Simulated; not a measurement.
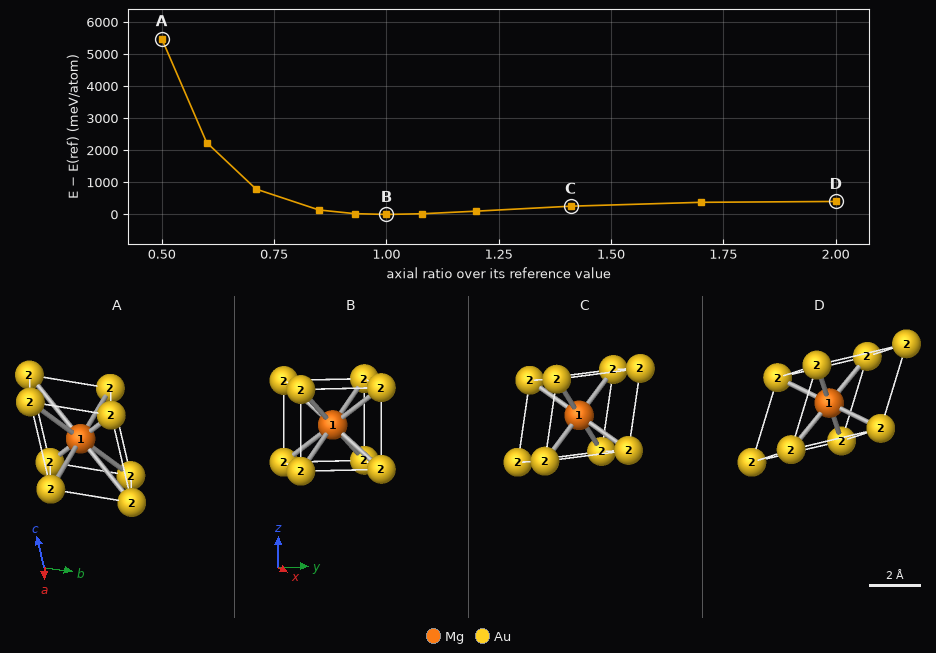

A crystal of MgAu (Pm-3m): the ratio of the cell's length along [111] to its lengths across, counted as 1 for the reference, is changed at fixed volume (a trigonal path), with the atoms kept at their fractional coordinates. x, y and z are the Cartesian axes of the input. The lettered frames are marked on the plot. A ball-and-stick model of the cell of the calculation, seen slightly off an axis.

Method: DFT PBEsol, scalar-relativistic, plane waves, PAW. (plane-wave cutoff 420 eV; k-point mesh 16 × 16 × 16; occupations gaussian; smearing width 0.15 eV; no spin polarisation). Energies (free energies at the smearing named) are counted from the cell as listed in its source, which wasn't relaxed.

What does the scan show?

Answer. The lowest computed point lies at the relative ratio 1.00 (0 meV/atom). The distortion takes the space group from Pm-3m to R-3m, except for Fm-3m at 2.00. At the relative ratio 2.00 the cell of the drawing goes a 3.259 → 3.658 Å, b 3.259 → 3.658 Å, c 3.259 → 3.658 Å, α 90.0° → 60.0°, β 90.0° → 60.0°, γ 90.0° → 60.0°.

The computed points:

| axial ratio over its reference value | E − E(ref) (meV/atom) |
| --- | --- |
| 0.50 | 5485 |
| 0.60 | 2244 |
| 0.71 | 791 |
| 0.85 | 140 |
| 0.93 | 24 |
| 1.00 | 0 |
| 1.08 | 22 |
| 1.20 | 102 |
| 1.41 | 257 |
| 1.70 | 378 |
| 2.00 | 405 |

Cost: 11 of the runs behind this (PBEsol single point; inputs of 2 atoms) took 4 to 13 s of wall time each (median 9.5 s), on one thread of Arm Neoverse V2. Launch command: `dft run input.yaml --threads 1 --pin off --max-ram 2560MiB --backend cpu --events-out ev --progress --plain --runs-dir out`. The hosts were shared, and the program was a development build.
